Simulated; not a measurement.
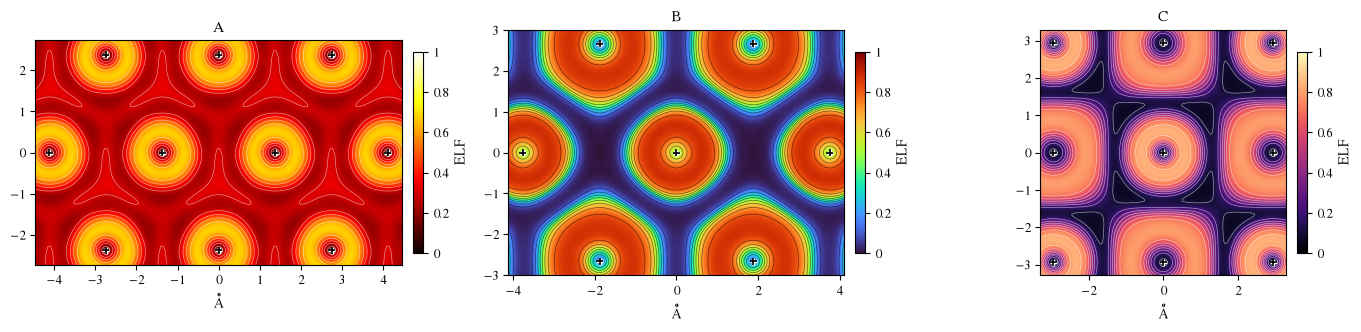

The electron localisation function of 3 systems, each on a plane through atoms (crosses mark nuclei in the plane).

These are results of an electronic-structure code, Kohn-Sham DFT of a periodic cell, PBE, built-in PAW, not measurements.

System 1: GdSe, the (100) plane of the conventional cell. Space group Fm-3m; spin-polarised.

```
CELL_PARAMETERS angstrom
5.88419 0.00000 0.00000
0.00000 5.88419 0.00000
0.00000 0.00000 5.88419
ATOMIC_POSITIONS crystal
Gd 0.00000 0.00000 0.00000
Gd 0.50000 0.50000 0.00000
Gd 0.50000 0.00000 0.50000
Gd 0.00000 0.50000 0.50000
Se 0.50000 0.00000 0.00000
Se 0.00000 0.50000 0.00000
Se 0.00000 0.00000 0.50000
Se 0.50000 0.50000 0.50000
```

System 2: Ru, the (001) plane of the conventional cell. Space group P6₃/mmc; computed pressure about −7 GPa in this cell.

```cif
data_structure
_symmetry_space_group_name_H-M 'P 1'
_symmetry_Int_Tables_number 1
_cell_length_a 2.7414
_cell_length_b 2.7414
_cell_length_c 4.3382
_cell_angle_alpha 90.000
_cell_angle_beta 90.000
_cell_angle_gamma 120.000
_cell_volume 28.24
loop_
_atom_site_label
_atom_site_type_symbol
_atom_site_fract_x
_atom_site_fract_y
_atom_site_fract_z
_atom_site_occupancy
Ru1 Ru 0.66667 0.33333 0.75000 1
Ru2 Ru 0.33333 0.66667 0.25000 1
```

System 3: KCl, the (011̄) plane of the conventional cell. Space group Pm-3m; a structure from a database of computed crystals, not necessarily the ambient phase.

**Match each panel to its system.**

Panel A is system 2, Ru: the plane holds Ru. Ru–Ru (2.74 Å): the ELF is about 0.30 at the midpoint. Panel B is system 3, KCl: the plane holds K and Cl. K–Cl (3.26 Å): the ELF is about 0.05 at the midpoint (a closed-shell, largely ionic contact). Panel C is system 1, GdSe: the plane holds Gd and Se. Gd–Se (2.94 Å): the ELF is about 0.20 at the midpoint: no localised pair shows between them.

Cost: 3 timed runs behind this (PBE single point; inputs of 2 atoms) took 0.74 to 4.6 s of wall time each, on 1 to 2 threads of Arm Neoverse V1 or Intel Xeon at 2.3 GHz. Launch command of the longest: `dft run input.yaml --threads 2 --pin off --max-ram 5120MiB --backend cpu --events-out ev --progress --plain --runs-dir out`. The hosts were shared with other jobs. The program was a development build.
